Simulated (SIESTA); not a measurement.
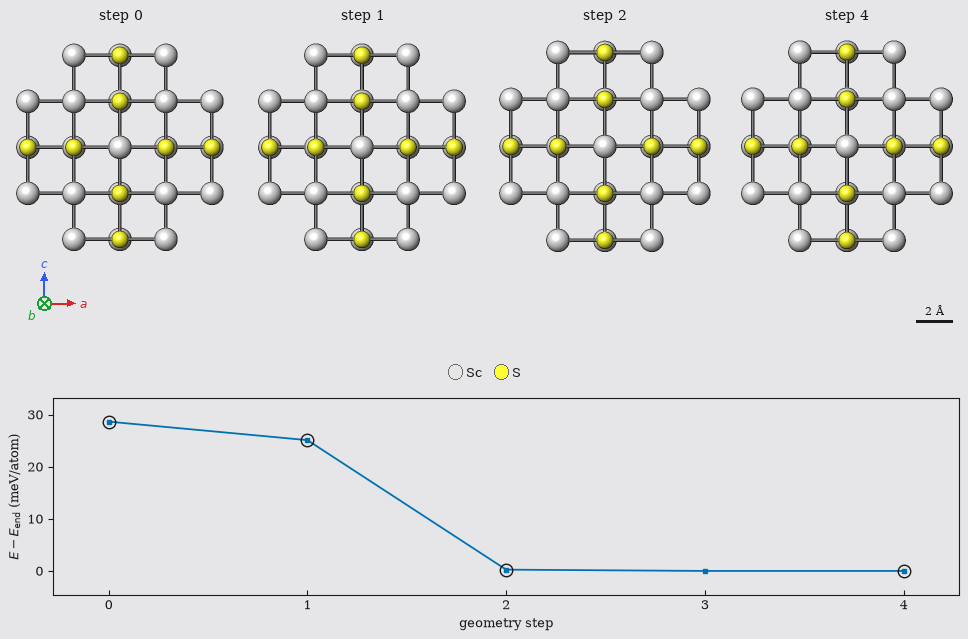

Frames of a relaxation of crystalline ScS (set up in Fm-3m), marked on the history of the run. Style: ball-and-stick. Shown: the conventional cell (4 times the calculation's cell), along the b axis. Lengths and directions refer to the drawn axes.

The run lets cell and atoms move.

All numbers below come from Kohn-Sham DFT of a periodic cell, PBE, DFT+U, PseudoDojo 0.5 standard NC, numerical atomic orbitals (SIESTA).

Input
```
SystemName                      ScS
SystemLabel                     ScS
NumberOfSpecies                 2
NumberOfAtoms                   2
%block ChemicalSpeciesLabel
  1  21 Sc
  2  16 S
%endblock ChemicalSpeciesLabel

LatticeConstant                 1.0 Ang
%block LatticeVectors
     0.0000000000     2.5830000000     2.5830000000
     2.5830000000     0.0000000000     2.5830000000
     2.5830000000     2.5830000000     0.0000000000
%endblock LatticeVectors
AtomicCoordinatesFormat         Fractional
%block AtomicCoordinatesAndAtomicSpecies
     0.5000000000     0.5000000000     0.5000000000  1  Sc
     0.0000000000     0.0000000000     0.0000000000  2  S
%endblock AtomicCoordinatesAndAtomicSpecies

%block kgrid.MonkhorstPack
    7   0   0  0.0
    0   7   0  0.0
    0   0   7  0.0
%endblock kgrid.MonkhorstPack
XC.Functional                   GGA
XC.Authors                      PBE
PAO.BasisSize                   DZP
PAO.EnergyShift                 0.005 Ry
Mesh.Cutoff                     1200 Ry
DFTU.ProjectorGenerationMethod  2
%block DFTU.Proj
  Sc 1
  n=3 2
  5.00 0.00
  2.3 0.15
%endblock DFTU.Proj
DFTU.FirstIteration             true
OccupationFunction              FD
ElectronicTemperature           0.05 eV
MaxSCFIterations                200
SCF.MustConverge                false
SCF.Mixer.Method                Pulay
SCF.Mixer.Weight                0.1
SCF.Mixer.History               10
SCF.DM.Tolerance                5.0e-05
SCF.H.Tolerance                 1.0e-03 eV
WriteForces                     true
Charge.Mulliken                 end
MD.TypeOfRun                    Broyden
MD.Steps                        40
MD.MaxForceTol                  0.01 eV/Ang
MD.MaxDispl                     0.1 Ang
WriteCoorStep                   true
AtomCoorFormatOut               Fractional
MD.VariableCell                 true
MD.MaxStressTol                 0.05 GPa
```

Run as
```bash
siesta ScS.fdf > ScS.out 2>&1
```

Describe the path.

Answer. The atoms keep their places relative to the cell (all moves are under 0.005 Å). Cell: a = b = c 5.166 → 5.286 Å (+2.3 %). Volume +7.2 %. Some distances before and after: S–Sc 2.583 → 2.643 Å. The space group stays Fm-3m (No. 225). The energy falls by 28.6 meV per atom in 4 geometry steps. All forces vanish by symmetry, so only the cell relaxes. Pressure: 8.04 GPa at the start and 0.01 GPa at the end. Cost: 3.4 min on 1 thread of Arm Neoverse V2, on a shared host, peak memory 0.46 GiB. From step 0 to 1: volume +0.4 %, energy −3.5 meV per atom. From step 1 to 2: volume +6.0 %, energy −24.9 meV per atom. From step 2 to 4: volume +0.7 %, energy −0.3 meV per atom.
